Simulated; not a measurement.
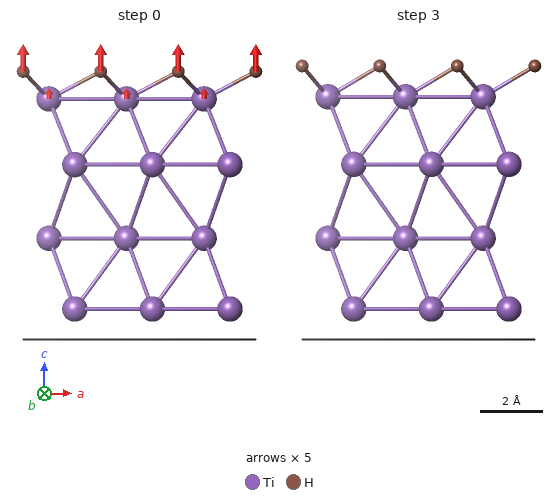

The structure of a slab of composition Ti4H (cut from the P6_3/mmc phase) before (left) and after (right) a constrained relaxation, at one scale. The red arrows give the displacements, 5 times their true length.

The picture is a ball-and-stick view of the 3 × 2 repeat of the cell, outlined in the plane, without the vacuum, seen along the b axis.

Case: H put at a hollow Ti-Ti-Ti site. The slab is the (0 0 1) face of Ti with H on it. 2 atoms are held fixed.

All numbers below come from DFT r2SCAN, scalar-relativistic, plane waves, PAW. Set-up: plane-wave cutoff 500 eV; k-point mesh 12 × 12 × 1; occupations gaussian; smearing width 0.1 eV; no spin polarisation; dipole correction; atoms relaxed in a fixed cell; force threshold 0.03 eV/Å; at most 70 steps.

Q: Describe what moved and what it gained.

A: The largest move is that of the H atom, 0.18 Å along the normal (+c). Largest moves by element: H 0.18 Å, Ti 0.07 Å. The cell stays as it was. Among the contacts that change: H–Ti 1.919 → 1.973 Å, Ti–Ti 2.741 → 2.789 Å, Ti–Ti 2.949 → 2.957 Å. Among the angles between lasting bonds that change: Ti–H–Ti 99.8° → 96.1°. After 2 accepted moves (3 points after the start) the energy has fallen by 37.4 meV per cell of the calculation. The largest force component left free by the constraints goes from 0.45 to 0.017 eV/Å. 1 step only repeated the SCF at the same geometry.

Limits of the set-up: the periodic images lie only 2.9 Å apart, so the values are limited by the cell's size.

Run time: a run of the r2SCAN relaxation behind this (5 atoms in its input) took 93 s of wall time on one thread of Intel Xeon Platinum 8259CL (Skylake/Cascade Lake), with a peak memory of 0.92 GiB. Launch command: `dft run input.yaml --threads 1 --pin off --max-ram 2560MiB --backend cpu --events-out ev --progress --plain --runs-dir out`. The host was shared, and the program was a development build.
